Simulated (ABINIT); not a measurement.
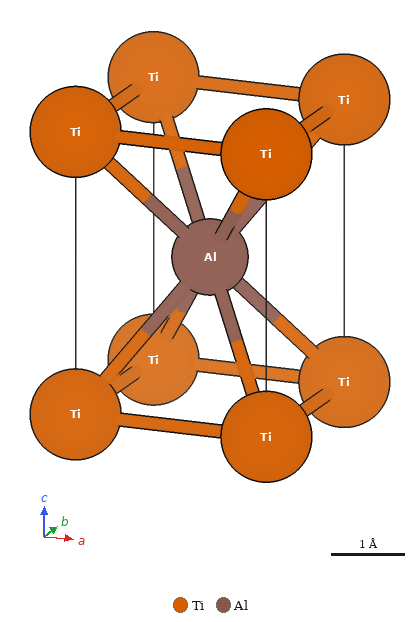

The structure as given in the input (ball-and-stick view of the cell of the calculation, seen at an oblique angle). An atom can appear more than once, as a periodic image.

Single-point calculation, with input and output: TiAl

- system: TiAl (2 atoms in the cell)
- method: Kohn-Sham DFT of a periodic cell, PBE, JTH PAW PBE v2.0, no spin polarisation (ABINIT 10.8.3)

The structure derives from an entry of the Crystallography Open Database.

## Log
```
.Version 10.8.3 of ABINIT
 Symmetries : space group P4/m m m (#123); Bravais tP (primitive tetrag.)
================================================================================
 Values of the parameters that define the memory need of the present run
     intxc =       0    ionmov =       0      iscf =      17    lmnmax =      18
     lnmax =       6     mgfft =      30  mpssoang =       3    mqgrid =    3001
     natom =       2  nloc_mem =       2    nspden =       1   nspinor =       1
    nsppol =       1      nsym =      16    n1xccc =       1    ntypat =       2
    occopt =       6   xclevel =       2
       mpw =         633          nfft =       12000          nkpt =          60
 PAW method is used; the additional fine FFT grid is defined by:
   mgfftf=        40    nfftf =     36000
================================================================================
================================================================================

--------------------------------------------------------------------------------
------------- Echo of variables that govern the present computation ------------
--------------------------------------------------------------------------------
 -outvars: echo values of preprocessed input variables --------
            acell      1.0000000000E+00  1.0000000000E+00  1.0000000000E+00 Bohr
              amu      4.78800000E+01  2.69815390E+01
             ecut      1.50000000E+01 Hartree
           enunit           2
                       outvar_i_n : Printing only first  50 k-points.
              ixc          11
                       outvar_i_n : Printing only first  50 k-points.
         kptrlatt        9    0    0      0    9    0      0    0    7
          kptrlen      4.82554794E+01
            natom           2
            nband          11
            ngfft          20      20      30
          ngfftdg          30      30      40
             nkpt          60
            nstep         100
             nsym          16
           ntypat           2
                       prtocc : prtvol=0, do not print more k-points.
           occopt           6
        pawecutdg      3.00000000E+01 Hartree
         pawxcdev           0
           prtden           0
        prtebands           0
           prteig           0
            prtwf           0
            rprim      5.3617199334E+00  0.0000000000E+00  0.0000000000E+00
                       0.0000000000E+00  5.3617199334E+00  0.0000000000E+00
                       0.0000000000E+00  0.0000000000E+00  7.6705873125E+00
          spgroup         123
           tolvrs      1.00000000E-09
           tsmear      1.83747000E-03 Hartree
            typat      1  2
           useylm           1
                       outvars : Printing only first  50 k-points.
           xangst      0.0000000000E+00  0.0000000000E+00  0.0000000000E+00
                       1.4186499990E+00  1.4186499990E+00  2.0295499986E+00
            xcart      0.0000000000E+00  0.0000000000E+00  0.0000000000E+00
                       2.6808599667E+00  2.6808599667E+00  3.8352936563E+00
             xred      0.0000000000E+00  0.0000000000E+00  0.0000000000E+00
                       5.0000000000E-01  5.0000000000E-01  5.0000000000E-01
            znucl       22.00000   13.00000

================================================================================

 chkinp: Checking input parameters for consistency.

================================================================================
== DATASET  1 ==================================================================

--- !DatasetInfo
iteration_state: {dtset: 1, }
dimensions: {natom: 2, nkpt: 60, mband: 11, nsppol: 1, nspinor: 1, nspden: 1, mpw: 633, }
cutoff_energies: {ecut:  15.0, pawecutdg:  30.0, }
electrons: {nelect:   1.50000000E+01, charge:   0.00000000E+00, occopt:   6.00000000E+00, tsmear:   1.83747000E-03, }
meta: {optdriver: 0, ionmov: 0, optcell: 0, iscf: 17, paral_kgb: 0, }
...

 Exchange-correlation functional for the present dataset will be:
  GGA: Perdew-Burke-Ernzerhof functional - ixc=11
  J.P.Perdew, K.Burke, M.Ernzerhof, PRL 77, 3865 (1996)

 Real(R)+Recip(G) space primitive vectors, cartesian coordinates (Bohr,Bohr^-1):
 R(1)=  5.3617199  0.0000000  0.0000000  G(1)=  0.1865073  0.0000000  0.0000000
 R(2)=  0.0000000  5.3617199  0.0000000  G(2)=  0.0000000  0.1865073  0.0000000
 R(3)=  0.0000000  0.0000000  7.6705873  G(3)=  0.0000000  0.0000000  0.1303681
 Unit cell volume ucvol=  2.2051436E+02 bohr^3
 Angles (23,13,12)=  9.00000000E+01  9.00000000E+01  9.00000000E+01 degrees

 Coarse grid specifications (used for wave-functions):

 getcut: wavevector=  0.0000  0.0000  0.0000  ngfft=  20  20  30
         ecut(hartree)=     15.000   => boxcut(ratio)=   2.13951

 Fine grid specifications (used for densities):

 getcut: wavevector=  0.0000  0.0000  0.0000  ngfft=  30  30  40
         ecut(hartree)=     30.000   => boxcut(ratio)=   2.11498

--- Pseudopotential description ------------------------------------------------
- pspini: atom type   1  psp file is ./Ti.GGA_PBE-JTH.xml
 Pseudopotential format is: paw10
 basis_size (lnmax)=  6 (lmn_size= 18), orbitals=   0   0   1   1   2   2
 Spheres core radius: rc_sph= 2.30802695
 Shapefunction is BESSEL type: shapef(r,l)=aa(1,l)*jl(q(1,l)*r)+aa(2,l)*jl(q(2,l)*r)
 Radius for shape functions =  2.01037111
 Compensation charge density is not taken into account in XC energy/potential

- pspini: atom type   2  psp file is ./Al.GGA_PBE-JTH.xml
 Pseudopotential format is: paw10
 basis_size (lnmax)=  4 (lmn_size=  8), orbitals=   0   0   1   1
 Spheres core radius: rc_sph= 1.90363307
 Shapefunction is SIN type: shapef(r)=[sin(pi*r/rshp)/(pi*r/rshp)]**2
 Radius for shape functions =  1.60786206
 Compensation charge density is not taken into account in XC energy/potential

   3.27651119E+02                                ecore*ucvol(ha*bohr**3)
--------------------------------------------------------------------------------

================================================================================

--- !BeginCycle
iteration_state: {dtset: 1, }
solver: {iscf: 17, nstep: 100, nline: 4, wfoptalg: 10, }
tolerances: {tolvrs: 1.00E-09, }
...

     iter   Etot(hartree)      deltaE(h)  residm     nres2
 ETOT  1  -59.807551238618    -5.981E+01 6.186E+00 6.387E+00
 ETOT  2  -60.788605645302    -9.811E-01 1.238E-01 8.137E-01
 ETOT  3  -60.785313991655     3.292E-03 4.403E-02 2.007E-01
 ETOT  4  -60.784728340223     5.857E-04 4.606E-02 3.238E-02
 ETOT  5  -60.784614777658     1.136E-04 4.303E-03 1.752E-03
 ETOT  6  -60.784613061750     1.716E-06 7.778E-03 2.204E-04
 ETOT  7  -60.784612163339     8.984E-07 1.251E-03 1.240E-05
 ETOT  8  -60.784612167928    -4.589E-09 1.393E-03 2.124E-06
 ETOT  9  -60.784612157119     1.081E-08 2.477E-04 1.120E-07
 ETOT 10  -60.784612156895     2.241E-10 3.441E-04 4.122E-09
 ETOT 11  -60.784612156893     1.812E-12 1.578E-04 5.975E-10

 At SCF step   11       nres2   =  5.97E-10 < tolvrs=  1.00E-09 =>converged.

 Cartesian components of stress tensor (hartree/bohr^3)
  sigma(1 1)=  2.95857253E-05  sigma(3 2)=  0.00000000E+00
  sigma(2 2)=  2.95857253E-05  sigma(3 1)=  0.00000000E+00
  sigma(3 3)= -3.85056544E-06  sigma(2 1)=  0.00000000E+00

--- !ResultsGS
iteration_state: {dtset: 1, }
comment   : Summary of ground state results
lattice_vectors:
- [  5.3617199,   0.0000000,   0.0000000, ]
- [  0.0000000,   5.3617199,   0.0000000, ]
- [  0.0000000,   0.0000000,   7.6705873, ]
lattice_lengths: [   5.36172,    5.36172,    7.67059, ]
lattice_angles: [ 90.000,  90.000,  90.000, ] # degrees, (23, 13, 12)
lattice_volume:   2.2051436E+02
convergence: {deltae:  1.812E-12, res2:  5.975E-10, residm:  1.578E-04, diffor: null, }
etotal    :  -6.07846122E+01
entropy   :   0.00000000E+00
fermie    :   3.06143462E-01
cartesian_stress_tensor: # hartree/bohr^3
- [  2.95857253E-05,   0.00000000E+00,   0.00000000E+00, ]
- [  0.00000000E+00,   2.95857253E-05,   0.00000000E+00, ]
- [  0.00000000E+00,   0.00000000E+00,  -3.85056544E-06, ]
pressure_GPa:  -5.4253E-01
xred      :
- [  0.0000E+00,   0.0000E+00,   0.0000E+00, Ti]
- [  5.0000E-01,   5.0000E-01,   5.0000E-01, Al]
cartesian_forces: # hartree/bohr
- [ -0.00000000E+00,  -0.00000000E+00,  -0.00000000E+00, ]
- [ -0.00000000E+00,  -0.00000000E+00,  -0.00000000E+00, ]
force_length_stats: {min:   0.00000000E+00, max:   0.00000000E+00, mean:   0.00000000E+00, }
...

 Integrated electronic density in atomic spheres:
 ------------------------------------------------
 Atom  Sphere_radius  Integrated_density
    1        2.30803         10.18601693
    2        1.90363          0.77398106

================================================================================

 ----iterations are completed or convergence reached----

 Mean square residual over all n,k,spin=   51.781E-08; max=  15.781E-05
 reduced coordinates (array xred) for    2 atoms
       0.000000000000      0.000000000000      0.000000000000
       0.500000000000      0.500000000000      0.500000000000
 rms dE/dt=  0.0000E+00; max dE/dt=  0.0000E+00; dE/dt below (all hartree)
    1       0.000000000000      0.000000000000      0.000000000000
    2       0.000000000000      0.000000000000      0.000000000000

 cartesian coordinates (angstrom) at end:
    1      0.00000000000000     0.00000000000000     0.00000000000000
    2      1.41864999903739     1.41864999903739     2.02954999863147

 cartesian forces (hartree/bohr) at end:
    1     -0.00000000000000    -0.00000000000000    -0.00000000000000
    2     -0.00000000000000    -0.00000000000000    -0.00000000000000
 frms,max,avg= 0.0000000E+00 0.0000000E+00   0.000E+00  0.000E+00  0.000E+00 h/b

 cartesian forces (eV/Angstrom) at end:
    1     -0.00000000000000    -0.00000000000000    -0.00000000000000
    2     -0.00000000000000    -0.00000000000000    -0.00000000000000
 frms,max,avg= 0.0000000E+00 0.0000000E+00   0.000E+00  0.000E+00  0.000E+00 e/A
 length scales=  1.000000000000  1.000000000000  1.000000000000 bohr
              =  0.529177210544  0.529177210544  0.529177210544 angstroms
 Fermi (or HOMO) energy (hartree) =   0.30614   Average Vxc (hartree)=  -0.38954
 Eigenvalues (hartree) for nkpt=  60  k points:
 kpt#   1, nband= 11, wtk=  0.00176, kpt=  0.0000  0.0000  0.0000 (reduced coord)
  -1.77495   -0.90789   -0.89176   -0.89176   -0.02558    0.23843    0.27535    0.29469
   0.38401    0.38401    0.42559
      occupation numbers for kpt#   1
   2.00000    2.00000    2.00000    2.00000    2.00000    2.00000    2.00000    2.00000
   0.00000    0.00000    0.00000
 prteigrs : prtvol=0 or 1, do not print more k-points.

 Fermi (or HOMO) energy (eV) =   8.33059   Average Vxc (eV)= -10.59988
 Eigenvalues (   eV  ) for nkpt=  60  k points:
 kpt#   1, nband= 11, wtk=  0.00176, kpt=  0.0000  0.0000  0.0000 (reduced coord)
 -48.29884  -24.70494  -24.26602  -24.26602   -0.69600    6.48789    7.49277    8.01903
  10.44957   10.44957   11.58094
 prteigrs : prtvol=0 or 1, do not print more k-points.

--- !EnergyTerms
iteration_state     : {dtset: 1, }
comment             : Components of total free energy in Hartree
kinetic             :  8.60354690504625E+00
hartree             :  1.61679158935491E+01
xc                  : -4.31930163610165E+00
Ewald energy        : -3.98208456200220E+01
psp_core            :  1.48584938072473E+00
local_psp           : -4.33658225985336E+01
PAW spherical_terms :  4.64068509736069E-01
internal            : -6.07845891656011E+01
'-kT*entropy'       : -1.60251941250288E-05
total_energy        : -6.07846051907952E+01
total_energy_eV     : -1.65403336965619E+03
...

--- !EnergyTermsDC
iteration_state     : {dtset: 1, }
comment             : '"Double-counting" decomposition of free energy'
band_energy         : -7.52452694259670E+00
Ewald energy        : -3.98208456200220E+01
psp_core            :  1.48584938072473E+00
xc_dc               : -1.57584432326011E+01
PAW spherical_terms :  8.33370282796120E-01
internal            : -6.07845961316990E+01
'-kT*entropy'       : -1.60251941250288E-05
total_energy_dc     : -6.07846121568931E+01
total_energy_dc_eV  : -1.65403355921337E+03
...

--- !EnergyTermsWithPAWCore
iteration_state     : {dtset: 1, }
comment             : 'Components of total free energy, including PAW core contributions'
Total energy        : -1.09666180511170E+03
Total energy DC     : -1.09666181207780E+03
Total energy (eV)   : -2.98416879601092E+04
Total energy DC (eV): -2.98416881496664E+04
...

 Cartesian components of stress tensor (hartree/bohr^3)
  sigma(1 1)=  2.95857253E-05  sigma(3 2)=  0.00000000E+00
  sigma(2 2)=  2.95857253E-05  sigma(3 1)=  0.00000000E+00
  sigma(3 3)= -3.85056544E-06  sigma(2 1)=  0.00000000E+00

-Cartesian components of stress tensor (GPa)         [Pressure= -5.4253E-01 GPa]
- sigma(1 1)=  8.70442091E-01  sigma(3 2)=  0.00000000E+00
- sigma(2 2)=  8.70442091E-01  sigma(3 1)=  0.00000000E+00
- sigma(3 3)= -1.13287547E-01  sigma(2 1)=  0.00000000E+00

== END DATASET(S) ==============================================================
================================================================================

 -outvars: echo values of variables after computation  --------
            acell      1.0000000000E+00  1.0000000000E+00  1.0000000000E+00 Bohr
           etotal     -6.0784612157E+01
            fcart     -0.0000000000E+00 -0.0000000000E+00 -0.0000000000E+00
                      -0.0000000000E+00 -0.0000000000E+00 -0.0000000000E+00
            rprim      5.3617199334E+00  0.0000000000E+00  0.0000000000E+00
                       0.0000000000E+00  5.3617199334E+00  0.0000000000E+00
                       0.0000000000E+00  0.0000000000E+00  7.6705873125E+00
           strten      2.9585725334E-05  2.9585725334E-05 -3.8505654413E-06
                       0.0000000000E+00  0.0000000000E+00  0.0000000000E+00
           xangst      0.0000000000E+00  0.0000000000E+00  0.0000000000E+00
                       1.4186499990E+00  1.4186499990E+00  2.0295499986E+00
             xred      0.0000000000E+00  0.0000000000E+00  0.0000000000E+00
                       5.0000000000E-01  5.0000000000E-01  5.0000000000E-01
 Calculation completed.
```

The run was set up as follows.

## Input
```
# Pseudopotentials
pp_dirpath "./"
pseudos "Ti.GGA_PBE-JTH.xml, Al.GGA_PBE-JTH.xml"

# Structure
acell 3*1.0
rprim
     5.3617199334     0.0000000000     0.0000000000
     0.0000000000     5.3617199334     0.0000000000
     0.0000000000     0.0000000000     7.6705873125
ntypat 2
znucl 22 13
natom 2
typat 1 2
xcart
     0.0000000000     0.0000000000     0.0000000000
     1.4186500000     1.4186500000     2.0295500000 Angstrom

# Plane-wave basis
ecut 15.0
pawecutdg 30.0
pawxcdev 0

# k points
kptopt 1
ngkpt 9 9 7
nshiftk 1
shiftk 0.0 0.0 0.0

# Exchange and correlation
ixc 11

# Bands and occupations
nband 11
occopt 6
tsmear 0.00183747

# SCF cycle
nstep 100
tolvrs 1.0e-9

# Output
iomode 3
prtwf 0
prtden 0
prteig 0
prtebands 0
enunit 2
```

Launched with:
```bash
abinit run.abi > log 2>&1
```

## Results in brief

```csv
quantity,value
outcome,converged
space group (tolerance 0.01 Å),P4/mmm (123)
electrons treated,15
free energy,−1654.0336 eV
Fermi energy,8.331 eV
gap on the k-point mesh,none (metallic)
pressure,−0.54 GPa
largest force (length of the vector),under 0.001 eV/Å
hardware,"1 thread of Arm Neoverse V1, 24 GiB of memory available, shared host"
wall time,14 s
peak memory,0.1 GiB
```
